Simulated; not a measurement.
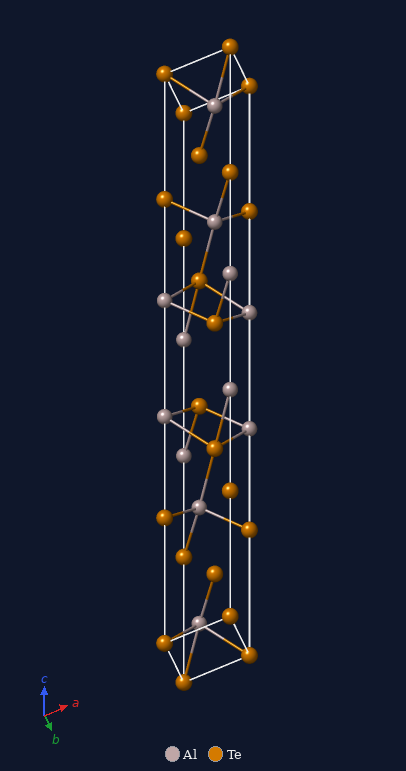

The crystal in a ball-and-stick representation, seen from a general direction. The frame is the conventional unit cell; atoms at its boundary are shown with their periodic copies.

- The stoichiometry is Al2Te3.
- Space group R-3m (No. 166), lattice rhombohedral (trigonal R).
- One cell contains 6 Al, 9 Te, 15 atoms in all.
- The Al atoms are each bonded to six Te in a distorted octahedral arrangement. Te takes two kinds of site: 6c with three Al in a trigonal pyramidal arrangement; 3a with six Al in a distorted octahedral arrangement.
- The contacts within bonding distance build Al2Te3 layers parallel to (001).

The structure comes from a structure listed in the Materials Project, with elements exchanged, so it need not be a known form of the compound. Relaxation method: DFT PBEsol, scalar-relativistic, plane waves, PAW.

The PBEsol cell relaxation behind this (5 atoms in its input) took 3.3 min of wall time on one thread of virtual AMD Turin (Zen 5), with a peak memory of 0.88 GiB. The host was shared, so the time is rough. The program was a development build.
